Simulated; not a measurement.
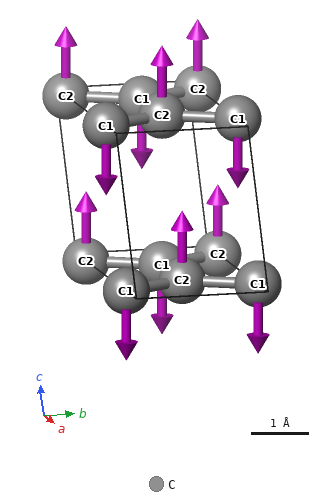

Phonons of a crystal of C relaxed at 22 GPa, space group C2/m (No. 12), at the zone centre. The optical levels lie at 834, 1669, 1680 cm⁻¹. One mode is drawn. Displacements are drawn as purple arrows; their common scale and sign are arbitrary. Style: ball-and-stick. Shown: the conventional cell (2 times the calculation's cell), slightly off an axis. Lengths and directions refer to the drawn axes.

These are results of DFT LDA, scalar-relativistic, plane waves, PAW, not measurements. Set-up: plane-wave cutoff 420 eV; k-point mesh 18 × 18 × 14; occupations gaussian; smearing width 0.01 eV; target pressure 22 GPa; no spin polarisation.

Frequencies are those without the non-analytic (LO–TO) term.

To which level does it belong?

Answer. The level at 834 cm⁻¹. This is the A_g mode, the lowest optical level, Raman-active by symmetry. All motion is along [1 0 3]; atoms of one kind move against one another, with no net shift of their sublattice; the C–C bond lengths don't change to first order, so for these it is a bending, tilting or sliding motion.

The LDA phonon run behind this took 14 s of wall time on one thread of AMD EPYC 9R45 (Zen 5), with a peak memory of 0.72 GiB. The command was `dft run input.yaml --threads 1 --pin off --max-ram 3072MiB --backend cpu --events-out ev --progress --plain --runs-dir out`. The host was shared with other jobs. The program was a development build.
